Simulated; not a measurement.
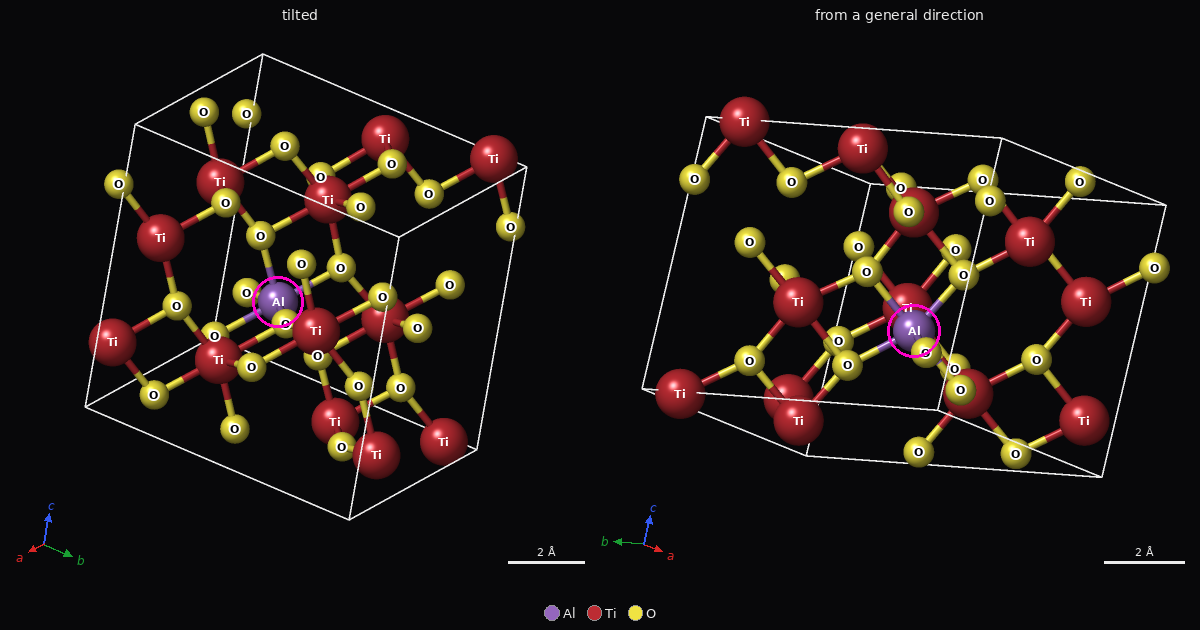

View slightly off an axis and from a general direction, drawn as a ball-and-stick model. Thin lines show the supercell, with boundary atoms drawn in all their periodic places. The host is TiO2, in a cell of 30 sites, and the cell is neutral. A ring marks the defect's site.

Describe the defect.

Answer. Aluminium on a titanium site (a substitutional impurity). It is bonded to six O in a distorted octahedral arrangement at about 1.9 Å. Not all metal-metal contacts are counted.

Theory: DFT PBEsol, scalar-relativistic, plane waves, PAW. Numerical settings: 420 eV cutoff, a 2×2×2 sampling of the Brillouin zone, Gaussian smearing of 0.02 eV, collinear spins.

Does the cell have a net magnetic moment?

Answer. Yes, 1.0 μB in the cell.

The atoms were relaxed in the host's cell with the program, DFT PBEsol, scalar-relativistic, plane waves, PAW.

Cost: the PBEsol relaxation behind this (30 atoms in its input) took 74 s on 8 threads of Arm Neoverse V1, with a peak memory of 1.7 GiB. The machine was shared with other jobs. The program was a development build.
